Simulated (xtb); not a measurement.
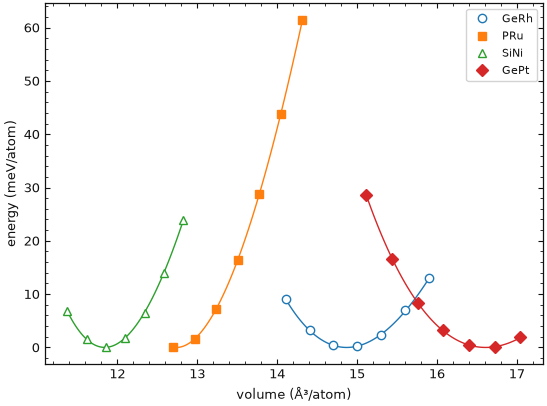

Plotted: energy against volume, with one curve for each compound, for GePt, GeRh, PRu and SiNi (all in space group Pnma (No. 62)).

Calculation (xtb 6.7.1): interatomic potential or force field; energies at scaled volumes of the given cell, shape and fractions fixed, counted from the fit's minimum, third-order Birch-Murnaghan fit.

- method: GFN-FF
- potentials: GFN FF

Order the curves by fitted equilibrium volume, smallest first.

Answer. SiNi 11.842, PRu 12.735, GeRh 14.869, GePt 16.608 Å³/atom.

Order the curves by fitted bulk modulus, smallest first.

Answer. GePt 54.7, GeRh 66.6, SiNi 108.4, PRu 126.7 GPa.

Caveats: the fit and the printed pressures don't fully agree, or the minimum lies near the end of the range (PRu); periodic GFN-FF energy per atom depends on the supercell; shape and atomic fractions are frozen while scaling, which makes layered, chain and framework solids too stiff.

The computed values:

GeRh:
```
volume (Å³/atom)  energy (meV/atom)
           14.10               9.07
           14.40               3.24
           14.71               0.42
           15.01               0.23
           15.31               2.37
           15.61               7.04
           15.91              13.00
```

PRu:
```
volume (Å³/atom)  energy (meV/atom)
           12.70               0.07
           12.97               1.53
           13.24               7.27
           13.51              16.43
           13.78              28.79
           14.05              43.86
           14.32              61.49
```

SiNi:
```
volume (Å³/atom)  energy (meV/atom)
           11.37               6.79
           11.61               1.50
           11.86               0.01
           12.10               1.86
           12.34               6.55
           12.58              14.02
           12.82              23.83
```

GePt:
```
volume (Å³/atom)  energy (meV/atom)
           15.11              28.64
           15.44              16.68
           15.76               8.42
           16.08               3.19
           16.40               0.41
           16.72               0.09
           17.04               1.87
```

Run times: 4 timed runs behind this took 0.27 to 1.3 s of wall time each, on one thread of various AMD EPYC, Arm Neoverse and Intel Xeon processors. Launch command: `xtb POSCAR --gfnff --grad`. The hosts were shared, so the times are rough.
